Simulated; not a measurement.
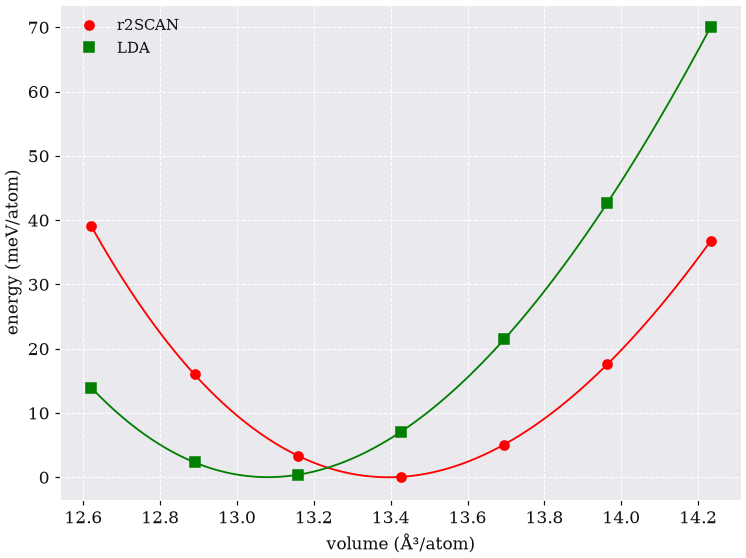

The figure shows the energy against volume, with one curve for each functional, for AlIr (space group Pm-3m).

Calculation: plane-wave DFT, no spin polarisation; energies at scaled volumes of the given cell, shape and fractions fixed, counted from the fit's minimum, third-order Birch-Murnaghan fit. All runs: no spin polarisation.

k mesh 9×9×9; occupations Fermi–Dirac; smearing width 0.05 eV; potentials built-in PAW.

Settings that differ: r2SCAN: density cutoff 2000 eV, wave cutoff 500 eV; LDA: density cutoff 1680 eV, wave cutoff 420 eV.

The numbers behind the figure:

r2SCAN:
```tsv
volume (Å³/atom)	energy (meV/atom)
12.62	39.05
12.89	16.00
13.16	3.37
13.43	0.06
13.70	5.08
13.96	17.56
14.23	36.70
```

LDA:
```tsv
volume (Å³/atom)	energy (meV/atom)
12.62	13.89
12.89	2.30
13.16	0.37
13.43	7.08
13.70	21.46
13.96	42.71
14.23	70.04
```

Cost: 16 timed runs behind this (inputs of 2 atoms) needed 0.95 to 15 s of wall time each (median 2 s), on one thread of Intel Xeon at 2.3 GHz. The hosts were shared with other jobs. The program was a development build.
